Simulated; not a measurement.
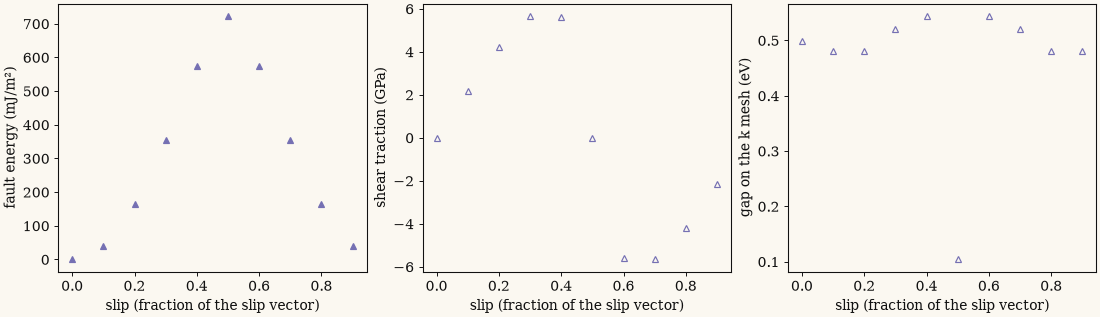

Plotted: fault energy, shear traction and gap on the k mesh against slip for SnO, space group P4/nmm (No. 129).

Starting cell:
```yaml
crystal:
  lattice:
    - [0.00000, 0.00000, -3.80668]
    - [-3.80930, 0.00000, 0.00000]
    - [0.00000, 9.87292, 0.00000]
  atoms:
    - { symbol: Sn, position: [0.62500, 0.00000, 0.86618] }
    - { symbol: Sn, position: [0.62500, 0.00000, 0.36618] }
    - { symbol: Sn, position: [0.12500, 0.50000, 0.13382] }
    - { symbol: Sn, position: [0.12500, 0.50000, 0.63382] }
    - { symbol: O, position: [0.12500, 0.00000, 0.24994] }
    - { symbol: O, position: [0.12500, 0.00000, 0.74994] }
    - { symbol: O, position: [0.62500, 0.50000, 0.75006] }
    - { symbol: O, position: [0.62500, 0.50000, 0.25006] }
```

Calculation: rigid slide of a crystal across a plane by tilting cell vector c, one fault a cell, unrelaxed, by plane-wave density functional theory with PAW datasets, free energies less that of the undisturbed cell; scalar-relativistic. Level: r2SCAN, no spin polarisation.

- wave cutoff: 500 eV
- k mesh: 9×9×4
- occupations: Gaussian
- smearing width: 0.03 eV
- k shift: (0, 0, 0) (mesh steps)
- start: relaxed
- height of the cut: 0 (fraction of cell vector c)
- slip vector: (1, 0) (multiples of cell vectors a and b)

The points at slip 0.6, 0.7, 0.8 and 0.9 follow from computed ones by symmetry.

Question: How high is the barrier to slip, and is there a metastable fault?

Answer: The highest fault energy among the points, a lower bound to the barrier to rigid slip along this vector, is 723 mJ/m² at slip 0.5; no local minimum, hence no metastable fault, shows among the points.

Question: How does the shear traction vary with slip?

Answer: It goes from 0.00 GPa at slip 0.0 to −2.16 GPa at 0.9, not monotonically, with a high of 5.66 GPa at 0.3 and a low of −5.66 GPa at 0.7.

Keep in mind: odd k mesh can miss points on the zone edge.

Cost: 6 of the runs behind this (r2SCAN single point; inputs of 8 atoms) took 9.5 to 15 s of wall time each (median 12 s), on 2 threads of AMD EPYC 9R45 (Zen 5). Launch command: `dft run input.yaml --threads 2 --pin off --max-ram 5120MiB --backend cpu --events-out ev --progress --plain --runs-dir out`. The hosts were shared with other jobs. The program was a development build.
